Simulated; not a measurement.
**MoSi₂: geometry relaxation (part 1 of 2)**

The run: geometry relaxation of MoSi₂ (slab, 9 atoms in the cell). Method and program: DFT PBEsol, scalar-relativistic, plane waves, PAW, no spin polarisation.

The structure derives from an entry of the Crystallography Open Database. It belongs to a series of runs on one base structure; here: (0 0 1) slab, atoms relaxed.

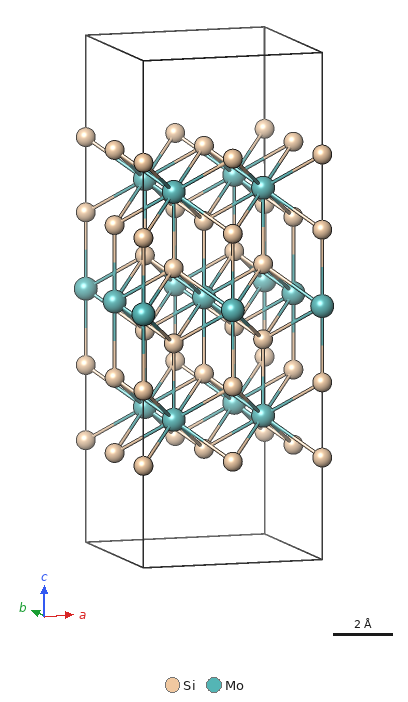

Figure 1. The input geometry (ball-and-stick view of the 2 × 2 repeat of the cell, with the vacuum cut short, seen slightly off an axis).

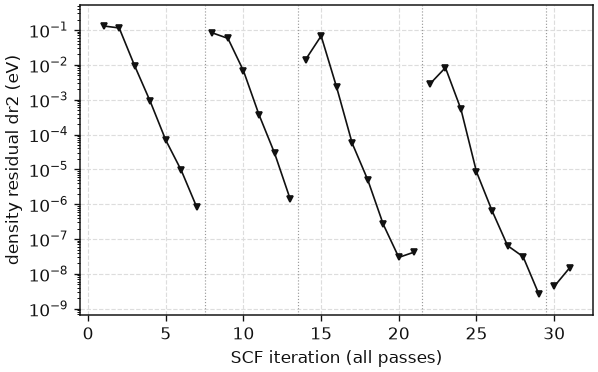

Figure 2. Convergence of the self-consistent field: density residual dr2 against the SCF iteration. The dotted lines part the SCF passes of the relaxation: geometry steps, rejected trials and re-solves on a re-selected basis. The 5 passes take 2 to 8 iterations each, 31 in all.

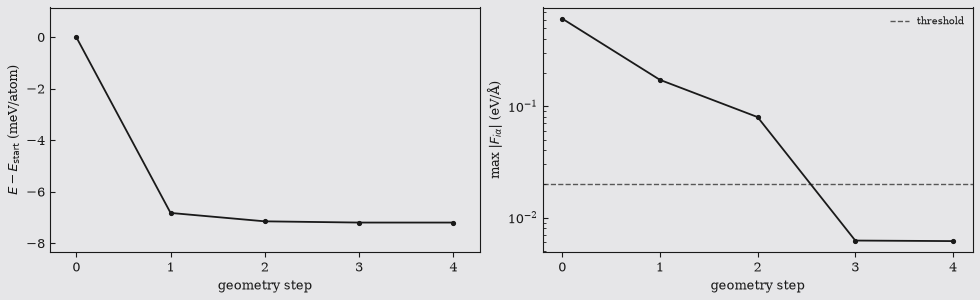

Figure 3. Progress of the relaxation, step by step (the first geometry is step 0 here and step 1 in the log).

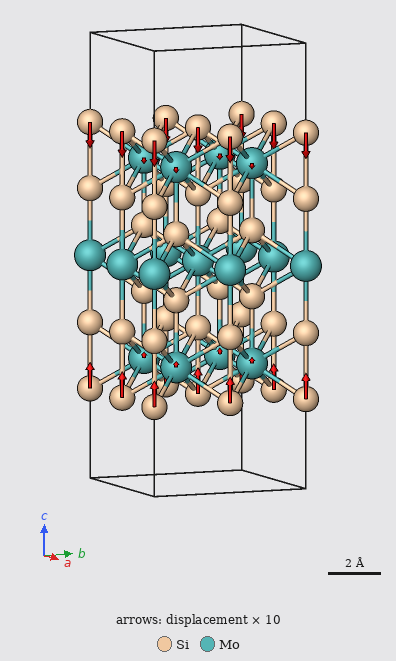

Figure 4. The starting structure with the displacements as red arrows, magnified 10 times (ball-and-stick view of the 2 × 2 repeat of the cell, with the vacuum cut short, seen slightly off an axis). The energy falls by 7.2 meV per atom in 4 geometry steps. Largest force component: 0.61 eV/Å at the start, 0.0061 eV/Å at the end. The largest moves, 0.10 Å, are those of Si1 and Si9. Largest moves by element: Si 0.10 Å, Mo 0.03 Å. The cell stays as it was. Among the contacts that change: Si1–Si3 2.580 → 2.493 Å, Mo2–Si4 2.621 → 2.581 Å, Mo8–Si9 2.599 → 2.560 Å, Mo5–Si7 2.621 → 2.603 Å. Among the angles that change: Mo2–Si1–Mo2 120.5° → 123.5°. (Atoms are counted from 1 in the order of the input.)

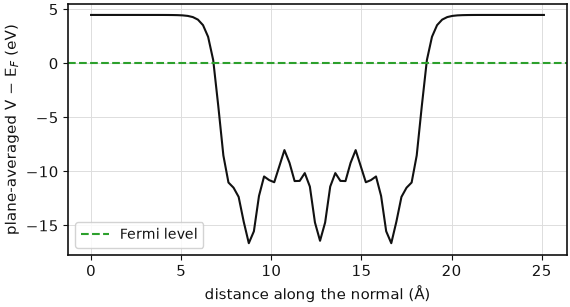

Figure 5. Plane average of the electrostatic potential energy of an electron across the cell, from the Fermi level. The vacuum level lies 4.47 eV above the Fermi level.

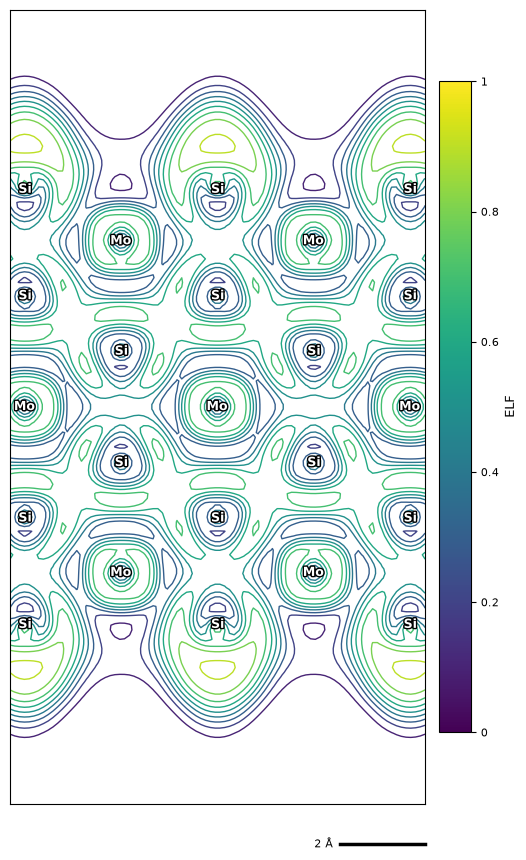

Figure 6. ELF on the (110) plane of the calculation cell, a cut from vacuum to vacuum. The section cuts through Si and Mo sites. Si–Si (2.49 Å): the ELF is about 0.55 at the midpoint. Si–Mo (2.56 Å): the ELF is about 0.40 at the midpoint. Si–Mo (2.60 Å): the ELF is about 0.40 at the midpoint. The strong features right at Mo lie inside the PAW spheres (semicore, d or f shells) and say nothing about bonding. The fields are those of the smooth PAW valence density.

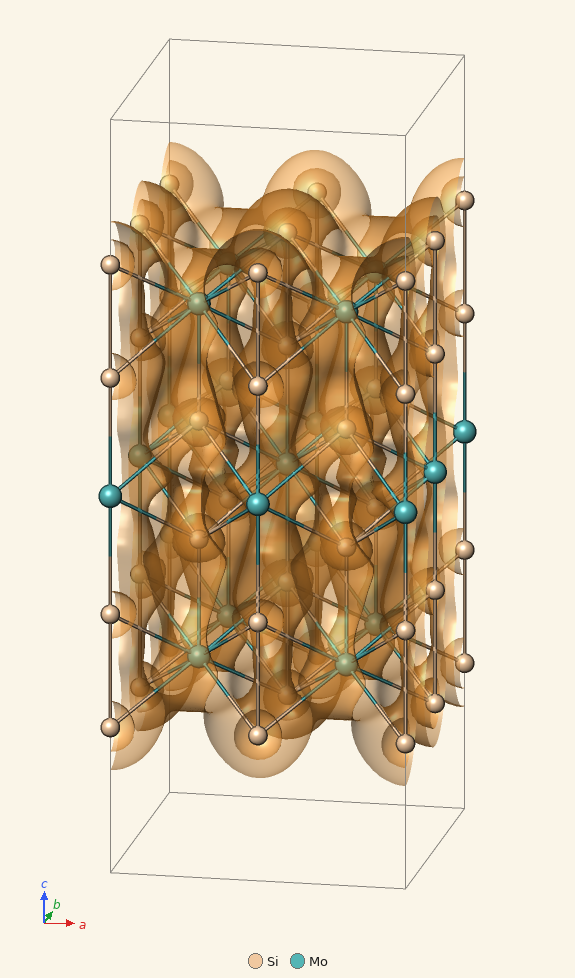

Figure 7. Isosurface of the valence pseudo-density at 0.3 e/Å³ (orange), seen slightly off an axis. Sticks mark near contacts. At this value the density is joined into sheets; it holds about 85 % of the electrons treated as valence (semicore included). On the grid the lowest density along these lines, outside the cores, is 0.38 e/Å³ (Si–Si, 2.49 Å), 0.42 e/Å³ (Si–Mo, 2.56 Å) and 0.41 e/Å³ (Si–Mo, 2.60 Å).

The input that produced these results follows, with the program's output.

### Input file
```yaml
crystal:
  lattice:
    - [3.1900701696, 0.0, 0.0]
    - [0.0, 3.1900701696, 0.0]
    - [0.0, 0.0, 25.4015074039]
  atoms:
    - { symbol: Si, position: [0.0, 0.0, 0.295258068] }
    - { symbol: Mo, position: [0.5, 0.5, 0.3460448847] }
    - { symbol: Si, position: [0.0, 0.0, 0.3968317014] }
    - { symbol: Si, position: [0.5, 0.5, 0.4492131833] }
    - { symbol: Mo, position: [0.0, 0.0, 0.5] }
    - { symbol: Si, position: [0.5, 0.5, 0.5507868167] }
    - { symbol: Si, position: [0.0, 0.0, 0.6031682986] }
    - { symbol: Mo, position: [0.5, 0.5, 0.6539551153] }
    - { symbol: Si, position: [0.0, 0.0, 0.704741932] }
basis:
  ecutwfc: 420
kpoints:
  mp_grid: { grid: [11, 11, 1] }
hamiltonian:
  xc: pbesol
scf:
  occupations: { method: gaussian, width: 0.1 }
output:
  forces: true
  eigenvalues: true
  write_density: true
  write_potential: true
  elf: true
  volumetric_format: npy
relax:
  adjacent_minimum: "off"
  f_tol: 0.02
  max_steps: 60
efield:
  axis: 3
  dipole_correction: true
  ramp_width: 0.04
```

Command:
```bash
dft run input.yaml --threads 1 --pin off --max-ram 2560MiB --backend cpu --events-out ev --progress --plain --runs-dir out
```

### Output
```
Engine: dft, aarch64-unknown-linux-gnu
Pseudopotentials: kind: paw
Pseudopotential: Si, paw, valence charge 4, recommended cutoff 420 eV (normal), Si.paw
Pseudopotential: Mo, paw, valence charge 14, recommended cutoff 420 eV (normal), Mo.paw
Functional definition: PBEsol
  exchange = pbesol_x
  correlation = pbesol_c
Crystal: 9 atoms, lattice volume = 258.500 Å³
Basis set: ecut = 420 eV, 5077 PW (Γ), exchange–correlation on 48×48×360 points (8 copies of the dense FFT grid, shifted against one another)
Bands: 42, of which v1, the nominal top of the filled ones, is band 33 counted from 1 (32 counted from 0)
Symmetry: 8 space group operations
k-points: 21 of 121
Non-local potential: Si, projectors of the file, l = 0: 2, l = 1: 2, l = 2: 2
Non-local potential: Mo, projectors of the file, l = 0: 3, l = 1: 2, l = 2: 2, l = 3: 1
PAW form: soft (Blöchl's): semilocal exchange-correlation on the pseudo side does not see the compensation charge
PAW frozen core: Si, regenerated for the run's functional, and the local potential with it (the file was generated under x = pbe(κ = 0.804, μ = 0.2195149727645171), c = pbe(β = 0.06672455060314922))
PAW frozen core: Mo, regenerated for the run's functional, and the local potential with it (the file was generated under x = pbe(κ = 0.804, μ = 0.2195149727645171), c = pbe(β = 0.06672455060314922))
PAW one-centre angular grid: Si, 110 points (default); XC on 64 Gauss nodes
PAW one-centre angular grid: Mo, 590 points (default); XC on 64 Gauss nodes
Initial density: superposition of atomic densities (neutral atoms: chi_scale 0, normalization atom), corrected by the library's trained network
Initial wavefunctions: pseudopotential atomic-orbital guess
Functional: x = pbesol(κ = 0.804, μ = 0.12345679012345678), c = pbesol(β = 0.046)
SCF iter   1: F=—  HF=-18423.400654 eV  |F-HF|=—  |Δ(HF+E_count)|=         —  Δρ=4.79e-3  dr2=1.31e-1  ethr=1.77e-3  p=-0.000 e·Å  D=-3.44e-14 V/Å  ΔV_dip=0.00 eV  dr2_dipole=7.51e-11  V_vac-E_F(+/−)=5.04/5.04 eV  ⟨swp⟩=10.6  Hψ=5344  notcnv=0
efield: sawtooth ramp at fractional position 0.9800 (placed from the atoms, in the widest stretch of the axis that holds none; the zero of the levels goes with the place), width 0.0400; the density the first Hamiltonian is built on has a dipole p = -0.000 e·Å; the dipole correction subtracts the counter field D = -3.44e-14 V/Å, which shifts the + side's vacuum level by +0.00 eV against the − side's; the planar-averaged density in the ramp window peaks in size at 3.9e-5 e/Å³
preconditioner: auto → LDOS  [metal: Δε(μ)=0.030 eV  Ē_g=6.587 eV  σ=0.100 eV  W_gap=0.16  n_scr=44 (ndim 8)  ℏωp=15.0 eV  f_vac=0.450  D(μ)=2.49/eV (n_scr^D=10)  β→1.0]
SCF iter   2: F=—  HF=-18423.399711 eV  |F-HF|=—  |Δ(HF+E_count)|=   9.43e-4  Δρ=2.78e-3  dr2=1.15e-1  ethr=1.98e-4  p=-0.000 e·Å  D=-3.14e-7 V/Å  ΔV_dip=0.00 eV  dr2_dipole=7.66e-11  V_vac-E_F(+/−)=4.57/4.57 eV  ⟨swp⟩=2.7  Hψ=1721  notcnv=0  defer=30
SCF iter   3: F=—  HF=-18423.390848 eV  |F-HF|=—  |Δ(HF+E_count)|=   8.86e-3  Δρ=8.62e-4  dr2=9.34e-3  ethr=1.74e-4  p=0.000 e·Å  D=5.55e-8 V/Å  ΔV_dip=-0.00 eV  dr2_dipole=5.34e-10  V_vac-E_F(+/−)=4.61/4.61 eV  ⟨swp⟩=2.1  Hψ=1155  notcnv=0  defer=30
SCF iter   4: F=—  HF=-18423.390155 eV  |F-HF|=—  |Δ(HF+E_count)|=   6.92e-4  Δρ=3.65e-4  dr2=8.93e-4  ethr=1.42e-5  p=-0.000 e·Å  D=-1.51e-8 V/Å  ΔV_dip=0.00 eV  dr2_dipole=2.49e-10  V_vac-E_F(+/−)=4.57/4.57 eV  ⟨swp⟩=2.5  Hψ=1380  notcnv=0  defer=11
SCF iter   5: F=—  HF=-18423.390022 eV  |F-HF|=—  |Δ(HF+E_count)|=   1.33e-4  Δρ=1.10e-4  dr2=6.91e-5  ethr=1.35e-6  p=0.000 e·Å  D=3.52e-8 V/Å  ΔV_dip=-0.00 eV  dr2_dipole=5.16e-10  V_vac-E_F(+/−)=4.55/4.55 eV  ⟨swp⟩=2.4  Hψ=1256  notcnv=0  defer=9
iter 6 did not close the SCF: its close was put off until two iterations running show no level that it waits for move by more than its bar (scf_convergence_deferred on its scf_iter line)
SCF iter   6: F=-18423.390031 eV  HF=-18423.390033 eV  |F-HF|=1.84e-6  |Δ(HF+E_count)|=   1.07e-5  Δρ=4.64e-5  dr2=9.31e-6  ethr=1.52e-8  p=0.000 e·Å  D=9.36e-8 V/Å  ΔV_dip=-0.00 eV  dr2_dipole=4.43e-12  V_vac-E_F(+/−)=4.55/4.55 eV  ⟨swp⟩=22.1  Hψ=10240  notcnv=0
SCF iter   7: F=-18423.390036 eV  HF=-18423.390035 eV  |F-HF|=3.91e-7  |Δ(HF+E_count)|=   2.29e-6  Δρ=1.54e-5  dr2=8.10e-7  ethr=1.41e-8  p=0.000 e·Å  D=1.18e-7 V/Å  ΔV_dip=-0.00 eV  dr2_dipole=7.53e-12  V_vac-E_F(+/−)=4.54/4.54 eV  ⟨swp⟩=13.3  Hψ=8498  notcnv=0
SCF 1 converged in 7 iterations: F = -18423.390036 eV  dr2 = 8.10e-7
  greatest PAW one-centre occupation: 0.999 electrons in one spin orbital (limit 2), on the Mo atom at site 7 (counted from 0), in its partial waves of l = 0
relax step   1: F+E_penalty+E_count = -18423.39003562 eV  Δ(F+E_penalty+E_count) = +0.000e0 eV  max|allowed force component| = 6.113e-1 eV/Å  Δτ_max = 0.0000 Å  (7 SCF iters, dr2 threshold 1.00e-5 eV, accepted)
Initial density: handed on by an earlier stage of this run
Initial wavefunctions: those handed on with the density
iter 1 solved again at ethr=1.21e-4 eV; its pass at ethr=3.10e-3 eV (dr2=7.98e-2 eV) is discarded
SCF iter   1: F=—  HF=-18423.461482 eV  |F-HF|=—  |Δ(HF+E_count)|=         —  Δρ=3.22e-3  dr2=8.29e-2  ethr=1.21e-4  p=0.000 e·Å  D=1.18e-7 V/Å  ΔV_dip=-0.00 eV  dr2_dipole=3.25e-10  V_vac-E_F(+/−)=4.55/4.55 eV  ⟨swp⟩=2.0  Hψ=3272  notcnv=0  defer=50
efield: sawtooth ramp at fractional position 0.9800 (handed on by an earlier solve), width 0.0400; the density the first Hamiltonian is built on has a dipole p = 0.000 e·Å; the dipole correction subtracts the counter field D = 1.18e-7 V/Å, which shifts the + side's vacuum level by -0.00 eV against the − side's; the planar-averaged density in the ramp window peaks in size at 8.2e-7 e/Å³
preconditioner: auto → LDOS  [metal: Δε(μ)=0.052 eV  Ē_g=6.662 eV  σ=0.100 eV  W_gap=0.28  n_scr=44 (ndim 8)  ℏωp=15.0 eV  f_vac=0.460  D(μ)=1.88/eV (n_scr^D=8)  β→1.0]
SCF iter   2: F=—  HF=-18423.457282 eV  |F-HF|=—  |Δ(HF+E_count)|=   4.20e-3  Δρ=2.25e-3  dr2=5.78e-2  ethr=1.21e-4  p=0.000 e·Å  D=6.36e-7 V/Å  ΔV_dip=-0.00 eV  dr2_dipole=1.19e-9  V_vac-E_F(+/−)=4.44/4.44 eV  ⟨swp⟩=2.0  Hψ=1193  notcnv=0  defer=50
SCF iter   3: F=—  HF=-18423.452123 eV  |F-HF|=—  |Δ(HF+E_count)|=   5.16e-3  Δρ=8.69e-4  dr2=6.79e-3  ethr=8.76e-5  p=0.000 e·Å  D=2.07e-7 V/Å  ΔV_dip=-0.00 eV  dr2_dipole=4.08e-10  V_vac-E_F(+/−)=4.49/4.49 eV  ⟨swp⟩=2.0  Hψ=1138  notcnv=0  defer=50
SCF iter   4: F=—  HF=-18423.451401 eV  |F-HF|=—  |Δ(HF+E_count)|=   7.22e-4  Δρ=1.52e-4  dr2=3.72e-4  ethr=1.03e-5  p=0.000 e·Å  D=2.01e-7 V/Å  ΔV_dip=-0.00 eV  dr2_dipole=1.15e-10  V_vac-E_F(+/−)=4.49/4.49 eV  ⟨swp⟩=2.2  Hψ=1172  notcnv=0  defer=50
SCF iter   5: F=—  HF=-18423.451421 eV  |F-HF|=—  |Δ(HF+E_count)|=   2.00e-5  Δρ=6.51e-5  dr2=2.95e-5  ethr=5.63e-7  p=0.000 e·Å  D=1.76e-7 V/Å  ΔV_dip=-0.00 eV  dr2_dipole=5.81e-11  V_vac-E_F(+/−)=4.49/4.49 eV  ⟨swp⟩=2.0  Hψ=1183  notcnv=0  defer=50
SCF iter   6: F=-18423.451423 eV  HF=-18423.451424 eV  |F-HF|=3.42e-7  |Δ(HF+E_count)|=   2.57e-6  Δρ=1.93e-5  dr2=1.44e-6  ethr=3.54e-8  p=0.000 e·Å  D=6.82e-8 V/Å  ΔV_dip=-0.00 eV  dr2_dipole=3.33e-11  V_vac-E_F(+/−)=4.49/4.49 eV  ⟨swp⟩=25.2  Hψ=9931  notcnv=0
SCF 2 converged in 6 iterations: F = -18423.451423 eV  dr2 = 1.44e-6
  Residual-converged pass: ⟨swp⟩=1.0  Hψ=966  notcnv=0  max |occ|·‖R‖ = 7.1e-9 eV (tolerance 1.0e-8 eV)  dr2=1.44e-6  dr2_onsite=2.97e-8  max |Δocc| = 8.1e-11
  greatest PAW one-centre occupation: 0.999 electrons in one spin orbital (limit 2), on the Mo atom at site 1 (counted from 0), in its partial waves of l = 0
relax step   2: F+E_penalty+E_count = -18423.45142327 eV  Δ(F+E_penalty+E_count) = -6.139e-2 eV  max|allowed force component| = 1.724e-1 eV/Å  Δτ_max = 0.0893 Å  (6 SCF iters, dr2 threshold 2.34e-5 eV, accepted)
```

The PBEsol relaxation behind this (9 atoms in its input) took 5.3 min of wall time on one thread of Arm Neoverse N1, with a peak memory of 0.54 GiB. The host was shared, and the program was a development build.
